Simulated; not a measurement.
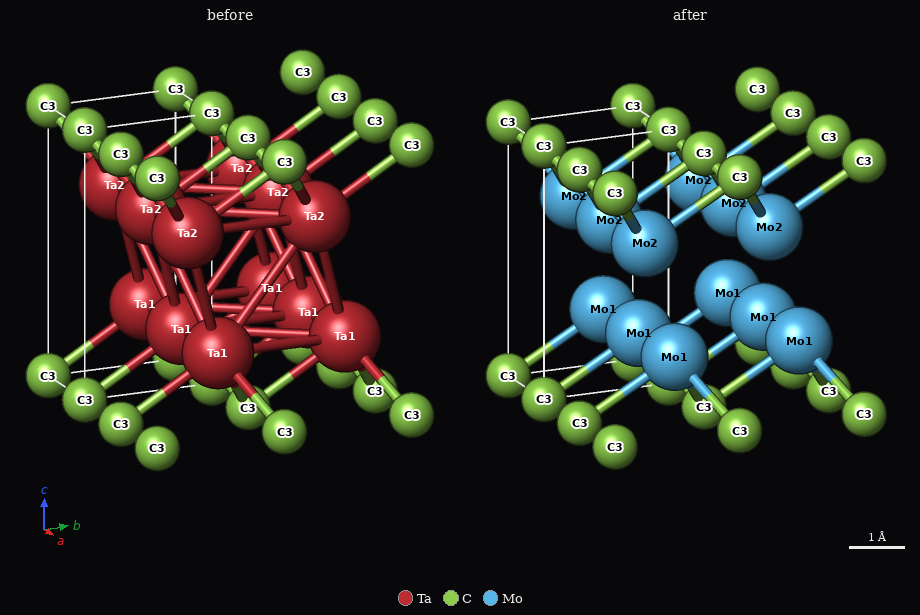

Left: crystalline Ta2C (set up in P-3m1). Right: the same structure after one change, at the same scale. Style: ball-and-stick. Shown: the cell of the calculation, repeated 3 × 2 × 1 with one cell outlined, slightly off an axis.

The calculation used DFT PBE, scalar-relativistic, plane waves, PAW. Set-up: plane-wave cutoff 420 eV; occupations gaussian; smearing width 0.1 eV; no spin polarisation. The k-mesh is chosen for each cell (15×15×8, 15×15×10).

### What distinguishes the right structure from the left one?

Every tantalum atom is replaced by molybdenum, which gives Mo$_{2}$C. Cell and atoms are relaxed again (to zero pressure within 0.1 GPa, forces under 0.01 eV/Å).

### What does the change do?

The volume per atom goes from 13.96 to 12.58 Å³. The volume changes by −9.8 %, with a = b 3.122 → 3.058 Å (−2.0 %), c 4.962 → 4.660 Å (−6.1 %). The space group stays P-3m1 (No. 164).

Timing: of two of the runs behind this (PBE cell relaxation; inputs of 3 atoms), the shorter needed 17 s of wall time and the longer 67 s, on one thread of Intel Xeon Platinum 8488C (Sapphire Rapids), where recorded. Some hosts were shared, so the times are rough. The program was a development build.
